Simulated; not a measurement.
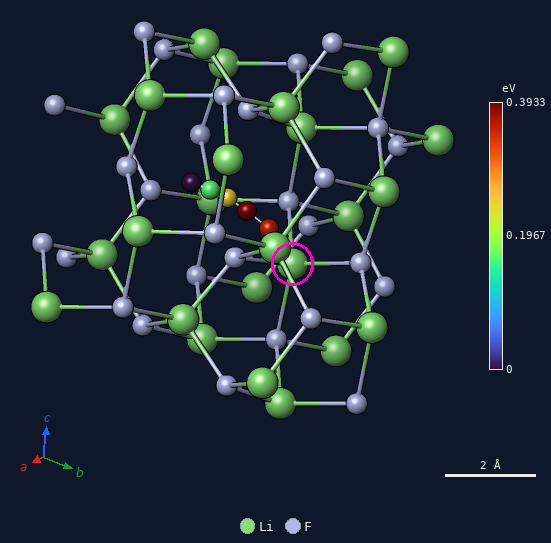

A search for the minimum-energy path of a defect cell of composition Li$_{7}$F$_{8}$ (cell charge −1) with a Li vacancy (15 atoms in the cell) by the nudged elastic band. Images are numbered from 0 (start) to 6 (end). The start is drawn whole; smaller spheres mark the moving atoms (Li) in the later images, joined by lines and coloured by the energy of the image relative to the start. The picture is a ball-and-stick view of the atoms within 5.1 Å of the middle of the path, seen slightly off an axis. The moving atom is ringed, with any periodic copies. Bonds to atoms that aren't drawn are left out.

Theory: DFT PBE, scalar-relativistic, plane waves, PAW. Settings: plane-wave cutoff 420 eV; k-point mesh 4 × 4 × 4; Gaussian smearing 0.05 eV; 5 movable images; no climbing image; force threshold 0.05 eV/Å; iteration limit 60.

Question: Describe the path and its energy.

Answer: It is a vacancy jump: a nearby atom moves into the empty site and leaves its own site empty. A Li atom travels furthest, 3.03 Å from end to end, roughly along [0 −3 1], on a path that bends up to 0.40 Å away from the straight line. At the highest image its nearest neighbour (F) is 1.79 Å away, against 1.83 Å at the start, and the surrounding atoms stand up to 0.49 Å off the mean of their end positions. The two ends have the same energy, and the highest point, image 3, lies 0.39 eV above the start. The band converged in 11 iterations. The largest component of the band force went from 12 to 0.034 eV/Å. No image climbed, so unless symmetry puts the highest image on the saddle point, the true maximum along this path can be higher.

Limits of the set-up: the periodic images lie only 5.8 Å apart, so the values are limited by the cell's size; the cell is charged, on a uniform background, and energies carry no finite-size correction.

Cost: 8.2 min on 4 threads of Arm Neoverse V1, with other jobs on the host, peak memory 1.6 GiB.
